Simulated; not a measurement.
Run report: CaSe, geometry relaxation

CaSe (Cm, 2 atoms in the cell), computed with DFT, PBE, plane waves, PAW, no spin polarisation.

The structure derives from an entry of the Crystallography Open Database.

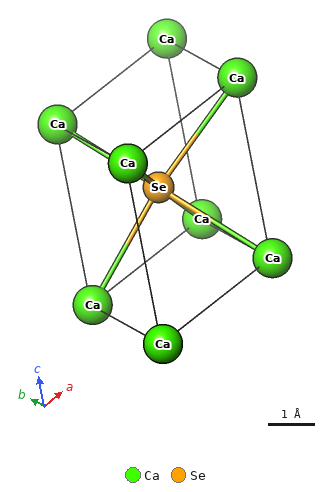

**Figure 1.** The starting structure (ball-and-stick view of the cell of the calculation, seen slightly off an axis). Near neighbours in the crystal (not all of them lie inside the picture): Ca has 6 Se at 2.78 to 3.13 Å; Se has 6 Ca at 2.78 to 3.13 Å.

### Results in brief

```json
{"quantity": "outcome", "value": "converged"}
{"quantity": "space group (tolerance 0.01 Å)", "value": "Cm (8) → Fm-3m (225)"}
{"quantity": "electrons treated", "value": "26"}
{"quantity": "free energy", "value": "−7290.0027 eV"}
{"quantity": "Fermi energy", "value": "7.890 eV"}
{"quantity": "gap on the k-point mesh", "value": "2.14 eV"}
{"quantity": "pressure", "value": "−0.02 GPa"}
{"quantity": "final volume", "value": "52.90 Å³"}
{"quantity": "largest force (length of the vector) at the end", "value": "0.001 eV/Å"}
{"quantity": "final cell", "value": "a = 4.215 Å, b = 4.213 Å, c = 4.213 Å, α = 60.03°, β = 59.98°, γ = 59.98°"}
{"quantity": "hardware", "value": "1 thread of Intel Xeon (Sapphire Rapids), 64 GiB of memory available, shared host"}
{"quantity": "wall time", "value": "60 s"}
{"quantity": "peak memory", "value": "0.7 GiB"}
```

Settings noted for this run: scf.algorithm = "direct_min", scf.eigensolver.kind = "davidson", basis.precision = "f64", basis.ecutwfc = "400 eV". Warnings of the run: the cutoff is below the recommended one.

### Input
```yaml
crystal:
  lattice:
    - [0.0, 2.956, 2.956]
    - [2.956, 0.0, 2.956]
    - [2.956, 2.956, 0.0]
  atoms:
    - { symbol: Ca, position: [0.00818951, -0.01480039, -4.209e-05] }
    - { symbol: Se, position: [0.47692666, 0.51217433, 0.53109984] }
kpoints:
  mp_grid: { grid: [7, 7, 7] }
scf:
  occupations: { method: fermi_dirac, width: 0.02 }
  algorithm: direct_min
  eigensolver: { kind: davidson }
hamiltonian:
  xc: pbe
  pseudopotentials: { kind: paw }
output:
  forces: true
  stress: true
  efg: { contact_densities: true }
relax:
  f_tol: 0.01
  max_steps: 80
  cell: {}
basis:
  precision: f64
  ecutwfc: "400 eV"
```

Launched with:
```bash
dft run input.yaml --threads 1 --pin off --max-ram 2048MiB --backend cpu --events-out ev --progress --plain --runs-dir out
```

### What the program printed
```
Warning: basis.ecutwfc = 400 eV is below the records' recommended 420 eV, and the density's cutoff is lower with it unless basis.ecutrho_ratio is high enough to keep the records' density cutoff: compare with a run at a higher cutoff
Engine: dft, x86_64-unknown-linux-gnu
Pseudopotentials: kind: paw
Pseudopotential: Ca, paw, valence charge 10, recommended cutoff 420 eV (normal), Ca.paw
Pseudopotential: Se, paw, valence charge 16, recommended cutoff 420 eV (normal), Se.paw
Functional definition: PBE
  parameter kappa = 0.804
  parameter beta = 0.06672455060314922
  exchange = pbe_x(kappa = kappa, mu = beta*pi^2/3)
  correlation = pbe_c(beta = beta)
Crystal: 2 atoms, lattice volume = 51.659 Å³
Basis set: ecut = 400 eV, 941 PW (Γ), exchange–correlation on 60×60×60 points (8 copies of the dense FFT grid, shifted against one another)
Bands: 17, of which v1, the nominal top of the filled ones, is band 13 counted from 1 (12 counted from 0)
Symmetry: 1 space group operations
Space group: P1 (ITA 1), of the structure as read, at distance tolerance 3.7e-5 Å
k-points: 172 of 343 (time reversal used)
Non-local potential: Ca, projectors of the file, l = 0: 3, l = 1: 2, l = 2: 2
Non-local potential: Se, projectors of the file, l = 0: 2, l = 1: 2, l = 2: 3, l = 3: 1
PAW form: soft (Blöchl's): semilocal exchange-correlation on the pseudo side does not see the compensation charge
PAW one-centre angular grid: Ca, 110 points (default); XC on 64 Gauss nodes
PAW one-centre angular grid: Se, 590 points (default); XC on 64 Gauss nodes
Initial density: superposition of atomic densities (neutral atoms: chi_scale 0, normalization atom), corrected by the library's trained network
Initial wavefunctions: pseudopotential atomic-orbital guess
Functional: x = pbe(κ = 0.804, μ = 0.2195149727645171), c = pbe(β = 0.06672455060314922)
SCF iter   1: F=—  HF=-7289.949678 eV  |F-HF|=—  |Δ(HF+E_count)|=         —  Δρ=5.97e-4  dr2=2.66e-4  ethr=1.77e-3  ⟨swp⟩=13.7  Hψ=15774  notcnv=1
preconditioner: auto → none  [insulator: Δε(μ)=2.143 eV  Ē_g=8.912 eV  σ=0.020 eV  W_gap=1.00  n_scr=14 (ndim 8)  ℏωp=14.6 eV  f_vac=0.000  D(μ)=0.00/eV (n_scr^D=0)  ε∞_Penn≈3.7]
SCF iter   2: F=—  HF=-7289.950072 eV  |F-HF|=—  |Δ(HF+E_count)|=   3.94e-4  Δρ=3.74e-4  dr2=1.10e-4  ethr=1.02e-6  ⟨swp⟩=5.3  Hψ=11216  notcnv=0  defer=115
iter 3 solved again at ethr=1.09e-8 eV; its pass at ethr=4.24e-7 eV (dr2=2.84e-6 eV) is discarded
SCF iter   3: F=—  HF=-7289.950030 eV  |F-HF|=—  |Δ(HF+E_count)|=   4.22e-5  Δρ=7.08e-5  dr2=3.54e-6  ethr=1.09e-8  ⟨swp⟩=4.0  Hψ=12953  notcnv=0  defer=50
eigensolver tolerance schedule calibrated: the retry pair's looser diagonalisation under-reported the residual by θ = 0.20 (0.13/decade); ethr = c·dr2/N_el runs at the constant in force after the calibration composes with the one it found (an armed cap, an earlier calibration), c = 6.4e-2
SCF iter   4: F=—  HF=-7289.950025 eV  |F-HF|=—  |Δ(HF+E_count)|=   4.94e-6  Δρ=1.11e-5  dr2=9.51e-8  ethr=8.71e-9  ⟨swp⟩=3.2  Hψ=5895  notcnv=0  defer=40
SCF iter   5: F=-7289.950025 eV  HF=-7289.950025 eV  |F-HF|=3.67e-10  |Δ(HF+E_count)|=   4.56e-8  Δρ=1.12e-6  dr2=4.65e-10  ethr=2.34e-10  ⟨swp⟩=3.4  Hψ=6606  notcnv=0  defer=27
SCF 1 converged in 5 iterations: F = -7289.950025 eV  dr2 = 4.65e-10
  Residual-converged pass: ⟨swp⟩=3.0  Hψ=7124  notcnv=0  max |occ|·‖R‖ = 6.6e-6 eV (tolerance 6.7e-6 eV)  dr2=5.09e-10  dr2_onsite=2.91e-10  max |Δocc| = 0.0e0
  greatest PAW one-centre occupation: 1.000 electrons in one spin orbital (limit 2), on the Se atom at site 1 (counted from 0), in its partial waves of l = 2
relax step   1: F+E_penalty+E_count = -7289.95002483 eV  Δ(F+E_penalty+E_count) = +0.000e0 eV  max|allowed force component| = 5.865e-1 eV/Å  Δτ_max = 0.0000 Å  P = +1.713 GPa  Ω = 51.659 Å³  (5 SCF iters, dr2 threshold 1.00e-7 eV, accepted)
Crystal: 2 atoms, lattice volume = 53.325 Å³
Initial density: handed on by an earlier stage of this run
Initial wavefunctions: those handed on with the density
iter 1 solved again at ethr=1.28e-4 eV; its pass at ethr=1.00e-1 eV (dr2=3.32e-2 eV) is discarded
SCF iter   1: F=—  HF=-7290.014844 eV  |F-HF|=—  |Δ(HF+E_count)|=         —  Δρ=8.65e-3  dr2=3.87e-2  ethr=1.28e-4  ⟨swp⟩=7.0  Hψ=18760  notcnv=0
preconditioner: auto → none  [insulator: Δε(μ)=2.208 eV  Ē_g=8.845 eV  σ=0.020 eV  W_gap=1.00  n_scr=14 (ndim 8)  ℏωp=14.4 eV  f_vac=0.003  D(μ)=0.00/eV (n_scr^D=0)  ε∞_Penn≈3.6]
SCF iter   2: F=—  HF=-7290.004081 eV  |F-HF|=—  |Δ(HF+E_count)|=   1.08e-2  Δρ=2.87e-3  dr2=5.10e-3  ethr=1.28e-4  ⟨swp⟩=5.4  Hψ=9329  notcnv=0  defer=19
iter 3 solved again at ethr=8.54e-8 eV; its pass at ethr=1.96e-5 eV (dr2=2.22e-5 eV) is discarded
SCF iter   3: F=—  HF=-7290.002020 eV  |F-HF|=—  |Δ(HF+E_count)|=   2.06e-3  Δρ=2.76e-4  dr2=4.53e-5  ethr=8.54e-8  ⟨swp⟩=4.8  Hψ=16286  notcnv=0  defer=29
eigensolver tolerance schedule calibrated: the retry pair's looser diagonalisation under-reported the residual by θ = 0.51 (0.22/decade); ethr = c·dr2/N_el runs at the constant in force after the calibration composes with the one it found (an armed cap, an earlier calibration), c = 2.1e-2
SCF iter   4: F=—  HF=-7290.002000 eV  |F-HF|=—  |Δ(HF+E_count)|=   2.02e-5  Δρ=2.50e-5  dr2=2.77e-7  ethr=3.74e-8  ⟨swp⟩=3.6  Hψ=7194  notcnv=0  defer=3
SCF iter   5: F=-7290.001999 eV  HF=-7290.001999 eV  |F-HF|=1.70e-8  |Δ(HF+E_count)|=   2.89e-7  Δρ=5.22e-6  dr2=1.68e-8  ethr=2.29e-10  ⟨swp⟩=4.8  Hψ=9447  notcnv=0  defer=2
SCF 2 converged in 5 iterations: F = -7290.001999 eV  dr2 = 1.68e-8
  Residual-converged pass: ⟨swp⟩=2.2  Hψ=4858  notcnv=0  max |occ|·‖R‖ = 9.4e-6 eV (tolerance 9.4e-6 eV)  dr2=1.68e-8  dr2_onsite=6.36e-9  max |Δocc| = 0.0e0
relax step   2: F+E_penalty+E_count = -7290.00199946 eV  Δ(F+E_penalty+E_count) = -5.197e-2 eV  max|allowed force component| = 1.032e-2 eV/Å  Δτ_max = 0.0843 Å  P = -0.393 GPa  Ω = 53.325 Å³  energy of the carried Pulay correction = -6.239e-5 eV  (5 SCF iters, dr2 threshold 2.00e-7 eV, accepted)
Crystal: 2 atoms, lattice volume = 52.901 Å³
iter 1 solved again at ethr=4.21e-7 eV; its pass at ethr=1.00e-1 eV (dr2=1.09e-4 eV) is discarded
SCF iter   1: F=—  HF=-7290.002759 eV  |F-HF|=—  |Δ(HF+E_count)|=         —  Δρ=4.84e-4  dr2=2.42e-4  ethr=4.21e-7  ⟨swp⟩=10.5  Hψ=20279  notcnv=15
eigensolver tolerance schedule calibrated: the retry pair's looser diagonalisation under-reported the residual by θ = 0.55 (0.10/decade); ethr = c·dr2/N_el runs at the constant in force after the calibration composes with the one it found (an armed cap, an earlier calibration), c = 9.6e-2
preconditioner: auto → none  [insulator: Δε(μ)=2.126 eV  Ē_g=8.802 eV  σ=0.020 eV  W_gap=1.00  n_scr=14 (ndim 8)  ℏωp=14.4 eV  f_vac=0.000  D(μ)=0.00/eV (n_scr^D=0)  ε∞_Penn≈3.7]
SCF iter   2: F=—  HF=-7290.002723 eV  |F-HF|=—  |Δ(HF+E_count)|=   3.60e-5  Δρ=3.96e-4  dr2=1.34e-4  ethr=4.21e-7  ⟨swp⟩=5.0  Hψ=8728  notcnv=0  defer=8
iter 3 solved again at ethr=1.67e-8 eV; its pass at ethr=4.21e-7 eV (dr2=4.52e-6 eV) is discarded
SCF iter   3: F=—  HF=-7290.002674 eV  |F-HF|=—  |Δ(HF+E_count)|=   4.93e-5  Δρ=7.26e-5  dr2=4.80e-6  ethr=1.67e-8  ⟨swp⟩=2.0  Hψ=11396  notcnv=0
SCF iter   4: F=-7290.002672 eV  HF=-7290.002672 eV  |F-HF|=2.37e-8  |Δ(HF+E_count)|=   2.31e-6  Δρ=5.90e-6  dr2=1.53e-8  ethr=1.67e-8  ⟨swp⟩=2.0  Hψ=5163  notcnv=0
SCF 3 converged in 4 iterations: F = -7290.002672 eV  dr2 = 1.53e-8
  Residual-converged pass: ⟨swp⟩=3.9  Hψ=8342  notcnv=0  max |occ|·‖R‖ = 9.3e-6 eV (tolerance 9.4e-6 eV)  dr2=2.15e-8  dr2_onsite=1.52e-8  max |Δocc| = 0.0e0
relax step   3: F+E_penalty+E_count = -7290.00267163 eV  Δ(F+E_penalty+E_count) = -6.722e-4 eV  max|allowed force component| = 4.781e-4 eV/Å  Δτ_max = 0.0018 Å  P = -0.019 GPa  Ω = 52.901 Å³  energy of the carried Pulay correction = -4.669e-5 eV  (4 SCF iters, dr2 threshold 2.00e-7 eV, accepted)
Initial wavefunctions: pseudopotential atomic-orbital guess (no wavefunctions were taken with the density)
iter 1 solved again at ethr=1.32e-6 eV; its pass at ethr=1.00e-1 eV (dr2=3.43e-4 eV) is discarded
SCF iter   1: F=—  HF=-7290.001467 eV  |F-HF|=—  |Δ(HF+E_count)|=         —  Δρ=3.67e-4  dr2=1.71e-6  ethr=1.32e-6  ⟨swp⟩=15.0  Hψ=29188  notcnv=0
preconditioner: auto → none  [insulator: Δε(μ)=2.144 eV  Ē_g=8.818 eV  σ=0.020 eV  W_gap=1.00  n_scr=14 (ndim 8)  ℏωp=14.4 eV  f_vac=0.001  D(μ)=0.00/eV (n_scr^D=0)  ε∞_Penn≈3.7]
iter 2 solved again at ethr=3.98e-10 eV; its pass at ethr=6.56e-9 eV (dr2=1.04e-7 eV) is discarded
SCF iter   2: F=—  HF=-7290.002717 eV  |F-HF|=—  |Δ(HF+E_count)|=   1.25e-3  Δρ=1.16e-5  dr2=1.12e-7  ethr=3.98e-10  ⟨swp⟩=3.6  Hψ=12603  notcnv=0  defer=1
SCF iter   3: F=—  HF=-7290.002717 eV  |F-HF|=—  |Δ(HF+E_count)|=   2.41e-9  Δρ=5.12e-6  dr2=1.78e-8  ethr=3.98e-10  ⟨swp⟩=3.9  Hψ=7074  notcnv=0  defer=1
SCF iter   4: F=—  HF=-7290.002717 eV  |F-HF|=—  |Δ(HF+E_count)|=   8.46e-9  Δρ=5.53e-7  dr2=1.31e-10  ethr=6.86e-11  ⟨swp⟩=2.2  Hψ=5192  notcnv=0
SCF iter   5: F=-7290.002717 eV  HF=-7290.002717 eV  |F-HF|=1.00e-11  |Δ(HF+E_count)|=  1.01e-10  Δρ=5.28e-8  dr2=1.56e-12  ethr=1.00e-12  ⟨swp⟩=4.4  Hψ=7229  notcnv=0
the search or the solves at the SCF's close may have found levels that the self-consistency loop had missed (the run counts none). By its estimate they hold under 1e-12 electrons; where the run keeps them, the occupations were computed again with them
SCF 4 converged in 5 iterations: F = -7290.002717 eV  dr2 = 1.56e-12
  Residual-converged pass: ⟨swp⟩=4.8  Hψ=10051  notcnv=0  max |occ|·‖R‖ = 9.7e-9 eV (tolerance 1.0e-8 eV)  dr2=1.56e-12  dr2_onsite=1.35e-11  max |Δocc| = 0.0e0
relax step   4: F+E_penalty+E_count = -7290.00271726 eV  Δ(F+E_penalty+E_count) = -4.562e-5 eV  max|allowed force component| = 4.777e-4 eV/Å  Δτ_max = 0.0000 Å  P = -0.019 GPa  Ω = 52.901 Å³  stress off target by 4.75e-2 GPa  SCF on the basis re-selected at this cell (its energy is not comparable with the rows above)  (5 SCF iters)
```

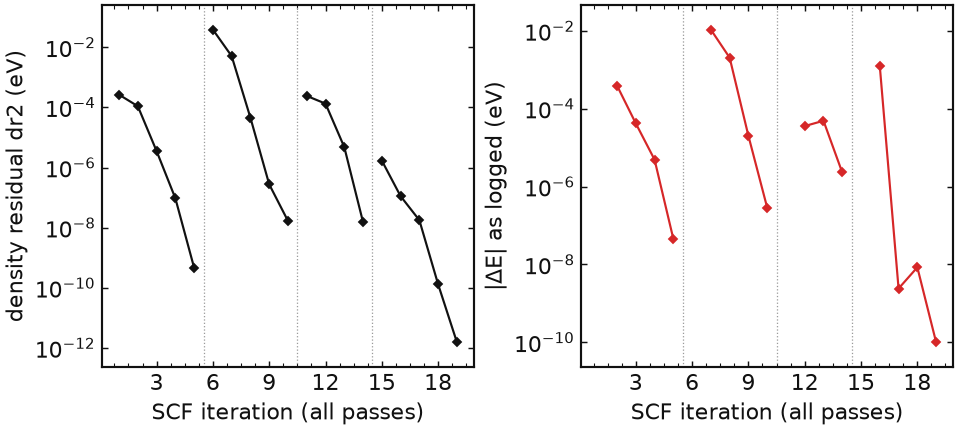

**Figure 2.** Convergence of the self-consistent field: density residual dr2 and size of the energy change against the SCF iteration. The dotted lines part the SCF passes of the relaxation: geometry steps, rejected trials and re-solves on a re-selected basis. The passes take 5, 5, 4 and 5 iterations.

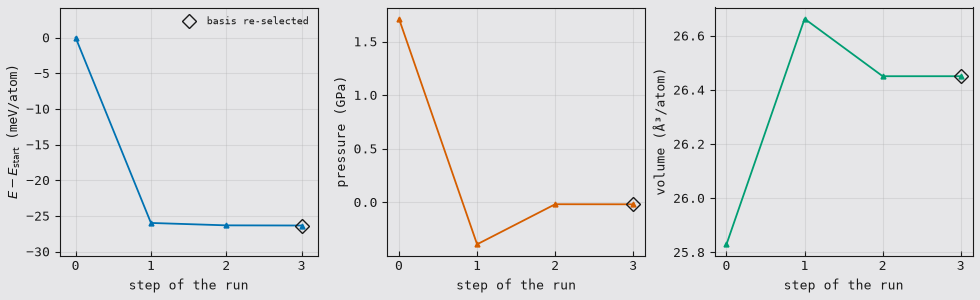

**Figure 3.** Progress of the relaxation, step by step (the first geometry is step 0 here and step 1 in the log).

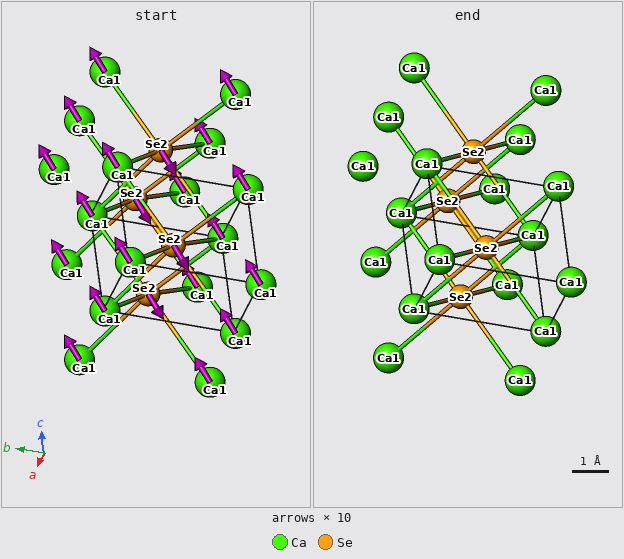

**Figure 4.** Before (left) and after (right) the relaxation, at one scale (ball-and-stick view of the cell of the calculation, repeated 2 × 1 × 2, seen at an oblique angle). The pink arrows give the displacements (without the part carried along by the change of the cell), magnified 10 times. The largest moves relative to the cell, 0.087 Å, are those of Ca1 and Se2. Largest moves by element: Ca 0.087 Å, Se 0.087 Å. The drawn cell changes as follows: a 4.180 → 4.215 Å (+0.8 %), b = c 4.180 → 4.213 Å (+0.8 %); the volume changes by +2.4 %. Among the contacts that change: Ca1–Se2 2.784 → 2.977 Å. Among the angles that change: Ca1–Se2–Ca1 173.3° → 180.0°, Se2–Ca1–Se2 173.3° → 180.0°, Se2–Ca1–Se2 93.6° → 90.0°. The space group (tolerance 0.01 Å) goes from Cm (No. 8) to Fm-3m (No. 225). The energy falls by 26.3 meV per atom in 2 geometry steps. The largest force component goes from 0.59 to 0.00048 eV/Å. Pressure: 1.71 GPa at the start and −0.02 GPa at the end. A last SCF at the same geometry on a re-selected plane-wave basis shifts the energy by next to nothing (0.0 meV per atom). (Atoms are counted from 1 in the order of the input.)

```
basis re-selected at this cell: Δ(F+E_penalty+E_count) = -4.562e-5 eV, ΔP = -0.001 GPa vs the last step (what re-selecting the basis moved, of the pressure what is left beyond the Pulay correction that the steps carried, after the strain that the cell walked since its last selection, with what the two solves' SCF thresholds leave and, on support functions, any second-order correction that the steps lacked; it is no measure of the basis error at this ecutwfc). This SCF's stress stands 4.75e-2 GPa from its target on what of the cell is left free (relax.cell.stress_tol is 5.00e-2 GPa) and its largest allowed force component is 4.78e-4 eV/Å (relax.f_tol is 1.00e-2 eV/Å): within both
SCF converged after 5 iterations
Stability not checked: this state was not tested for a lower state beside it, because a direct minimisation reached the state, and no test of it is asked (direct_minimisation; see scf.lower_state_search)
Free energy (F): -7290.002717 eV
Harris-Foulkes:  -7290.002717 eV  (|F-HF|=1.00e-11)
Internal energy: -7290.002717 eV  (E = F + TS)
E sigma→0 (E₀):  -7290.002717 eV
Fermi energy:    7.889770 eV
--- Per-component energies (eV) ---
  E_band       = -517.392811
  E_kinetic    = 398.051940
  E_local      = -3232.369297  (includes V_loc(G=0)·N_el)
  E_nonlocal   = -533.245424
  E_hartree    = 1483.020254
  E_xc         = -243.012701
  E_vxc        = -271.445721  (∫ρ·V_xc dr)
  E_paw        = -2769.044692  (= ΣΔE_a)
  E_vpaw       = 155.575714  (= ΣTr[D̂ρ^β])
  E_aug_tail   = -0.000497  (compensation charges beyond the density's cutoff)
  E_ewald      = -2393.402300
  E_smearing   = -0.000000  (= −TS)
  E_closure    = 0.000000  (closes the sum)
  Σ components = -7290.002717   (vs F -7290.002717, Δ=0.00e0)
--- Forces (eV/Å), atoms counted from 1 ---
  atom   1  Ca     0.00020764     0.00001354     0.00047776
  atom   2  Se    -0.00020762    -0.00001350    -0.00047774
  max |Σ_I F_I| component: 4.01e-8 eV/Å
--- Stress (GPa, compression-positive) ---
        0.036309      -0.000032      -0.001136
       -0.000032      -0.047541       0.000003
       -0.001136       0.000003      -0.047178
  P = ⅓ Tr σ = -0.0195 GPa (-0.195 kbar)
--- PAW observables at the nuclei: V_zz in 10²¹ V/m², potentials from the cell's mean, atoms counted from 1 ---
  atom   1  Ca V_zz =    -0.031260   η = 0.0065   by run symmetry: allowed
            electrostatic potential = -2213.767360 V   contact ρ = 41253.581463 e/Å³
  atom   2  Se V_zz =    -0.056222   η = 0.0062   by run symmetry: allowed
            electrostatic potential = -4709.868559 V   contact ρ = 262869.099487 e/Å³
--- Band table (eV; the first three rows and the last of 172) ---
  k-point 0: bands = ["-39.0110", "-39.0108", "-39.0059", "-39.0057", "-39.0057", "-33.0051", "-13.9935", "-13.9935", "-13.9932", "-4.8971", "6.8247", "6.8247", "6.8250", "10.0537", "10.5401", "10.5401", "10.5464"]
  k-point 1: bands = ["-39.0110", "-39.0108", "-39.0059", "-39.0057", "-39.0057", "-33.0040", "-14.0131", "-13.9948", "-13.9946", "-4.7846", "5.9036", "6.5381", "6.5383", "10.4193", "10.8014", "10.8046", "11.2544"]
  k-point 2: bands = ["-39.0110", "-39.0108", "-39.0058", "-39.0057", "-39.0057", "-33.0015", "-14.0565", "-13.9978", "-13.9975", "-4.5162", "4.5677", "6.0388", "6.0391", "10.6115", "11.4262", "11.4278", "12.6975"]
  k-point 171: bands = ["-39.0110", "-39.0109", "-39.0058", "-39.0057", "-39.0056", "-32.9987", "-14.0862", "-14.0122", "-14.0030", "-4.2522", "3.8395", "5.4524", "5.6789", "11.3350", "11.9418", "12.1867", "12.7066"]
--- Relaxed structure (3 steps of the walk, 3 accepted, 1 SCFs on fresh bases) ---
  F+E_penalty+E_count = -7290.00271726 eV   max|allowed force component| = 4.777e-4 eV/Å   (the final SCF, on the basis selected at the relaxed cell)
  cell:  # Å, volume = 52.9008 Å³
    - [6.468028114182259e-5, 2.9804899286420725, 2.980477165726283]
    - [2.977611045546583, 1.6107273988901384e-6, 2.980540235280026]
    - [2.9775499013432407, 2.9804918539924734, 6.275493074084873e-5]
  atoms:
    - { symbol: Ca, position: [-0.007450580399645729, -0.0013332466202309115, 0.015536723312972997] }
    - { symbol: Se, position: [0.49256675039964565, 0.49870718662023117, 0.5155210266870269] }
```

### Trajectory as extended XYZ (Å, eV, eV/Å), 4 frames, from step=1 to step=4
```
2
Lattice="0.0000 2.9560 2.9560 2.9560 0.0000 2.9560 2.9560 2.9560 0.0000" Properties=species:S:1:pos:R:3:forces:R:3 step=1 energy=-7289.95003 pressure_GPa=1.71
Ca   -0.0439    0.0241   -0.0195    0.5866  -0.0011  -0.0374
Se    3.0839    2.9797    2.9238   -0.5865   0.0011   0.0374
2
Lattice="0.0008 2.9907 2.9906 2.9818 0.0000 2.9914 2.9811 2.9907 0.0007" Properties=species:S:1:pos:R:3:forces:R:3 step=2 energy=-7290.00200 pressure_GPa=-0.39
Ca    0.0405    0.0242   -0.0264    0.0104   0.0000   0.0011
Se    3.0260    3.0149    2.9654   -0.0103   0.0000  -0.0011
2
Lattice="0.0001 2.9805 2.9805 2.9776 0.0000 2.9805 2.9775 2.9805 0.0001" Properties=species:S:1:pos:R:3:forces:R:3 step=3 energy=-7290.00267 pressure_GPa=-0.02
Ca    0.0423    0.0241   -0.0262    0.0002   0.0000   0.0005
Se    3.0200    3.0046    2.9545   -0.0002   0.0000  -0.0005
2
Lattice="0.0001 2.9805 2.9805 2.9776 0.0000 2.9805 2.9775 2.9805 0.0001" Properties=species:S:1:pos:R:3:forces:R:3 step=4 energy=-7290.00272 pressure_GPa=-0.02
Ca    0.0423    0.0241   -0.0262    0.0002   0.0000   0.0005
Se    3.0200    3.0046    2.9545   -0.0002   0.0000  -0.0005
```
